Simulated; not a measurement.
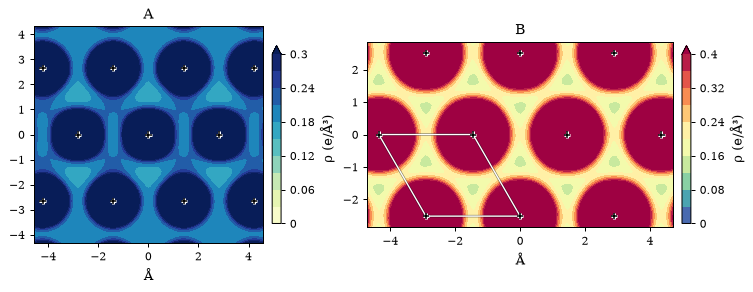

The valence electron density of 2 systems, each on a plane through atoms (crosses mark nuclei in the plane).

These are results of DFT r2SCAN, scalar-relativistic, plane waves, PAW, not measurements.

System 1: Ti, the (110) plane of the conventional cell. Space group P6/mmm; computed without spin polarisation.

```cif
data_structure
_symmetry_space_group_name_H-M 'P 1'
_symmetry_Int_Tables_number 1
_cell_length_a 4.6000
_cell_length_b 4.6000
_cell_length_c 2.8200
_cell_angle_alpha 90.000
_cell_angle_beta 90.000
_cell_angle_gamma 120.000
_cell_volume 51.68
loop_
_atom_site_label
_atom_site_type_symbol
_atom_site_fract_x
_atom_site_fract_y
_atom_site_fract_z
_atom_site_occupancy
Ti1 Ti 0.00000 0.00000 0.00000 1
Ti2 Ti 0.33333 0.66667 0.50000 1
Ti3 Ti 0.66667 0.33333 0.50000 1
```

System 2: Ag, the (001) plane of the conventional cell. Space group P6₃/mmc; a cell that goes back to a database of computed crystals (as listed there, or changed since), not necessarily the ambient phase.

```yaml
crystal:
  lattice:
    - [2.90339, 0.00000, 0.00000]
    - [-1.45169, 2.51441, 0.00000]
    - [0.00000, 0.00000, 9.48337]
  atoms:
    - { symbol: Ag, position: [0.00000, 0.00000, 0.00000] }
    - { symbol: Ag, position: [0.00000, 0.00000, 0.50000] }
    - { symbol: Ag, position: [0.33333, 0.66667, 0.25000] }
    - { symbol: Ag, position: [0.66667, 0.33333, 0.75000] }
```

Question: Which map belongs to which system?

Answer: Panel A is system 1, Ti: the plane holds Ti. Ti–Ti (2.82 Å): ρ is about 0.19 e/Å³ halfway. Panel B is system 2, Ag: the plane holds Ag. Ag–Ag (2.90 Å): ρ is about 0.2 e/Å³ halfway.

Wall time of the runs: r2SCAN single point (3 atoms), 32 s on one thread of Intel Xeon Platinum 8259CL (Skylake/Cascade Lake); r2SCAN cell relaxation (4 atoms), 4.4 min on one thread of Arm Neoverse V1. Launch command: `dft run input.yaml --threads 1 --pin off --max-ram 2560MiB --backend cpu --events-out ev --progress --plain --runs-dir out`. The times give a sense of scale, and aren't a controlled comparison. The hosts were shared, and the program was a development build.
